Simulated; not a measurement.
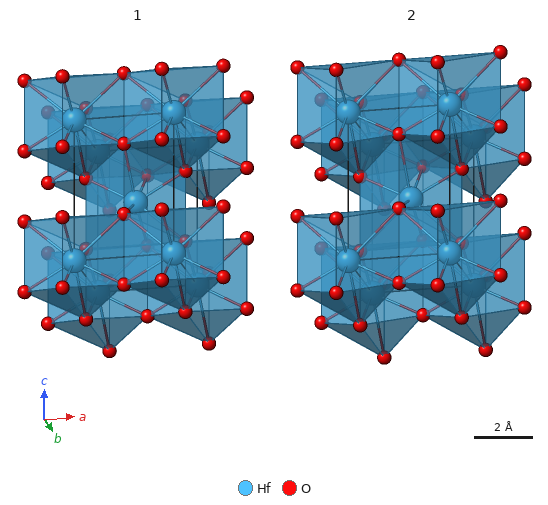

Two geometries of a crystal of HfO$_{2}$ (set up in P4_2/nmc): one is the relaxed structure, the other was perturbed away from it. The picture is a polyhedral view of the cell of the calculation, seen from a free direction.

These are results of DFT r2SCAN, scalar-relativistic, plane waves, PAW, not measurements. Set-up: plane-wave cutoff 500 eV; k-point mesh 6 × 6 × 6; occupations gaussian; smearing width 0.02 eV; no spin polarisation.

Which one is perturbed?

Structure 2 is the perturbed one. The volume is changed by +10.0 %. The cell's shape and the atoms are relaxed at that volume. Energy change: +53.3 meV per atom. Pressure: 0.0 GPa before, −13.6 GPa after. The gap on the k-mesh goes from 5.26 to 5.29 eV. Cell: a = b 3.577 → 3.651 Å (+2.1 %), c 5.203 → 5.493 Å (+5.6 %). Volume +10.0 %. The largest moves relative to the cell, 0.12 Å, are those of O atoms. Hf stays in place. Some distances before and after: Hf–O 2.387 → 2.554 Å. The space group stays P4_2/nmc (No. 137).

Wall time of the runs with 6 atoms in the input: r2SCAN cell relaxation, 32 s on one thread of AMD EPYC 9R45 (Zen 5); r2SCAN fixed-volume relaxation, 68 s on one thread of Intel Xeon Platinum 8488C (Sapphire Rapids). Each time covers all that its run computed. The hosts were shared, so the times are rough. The program was a development build.
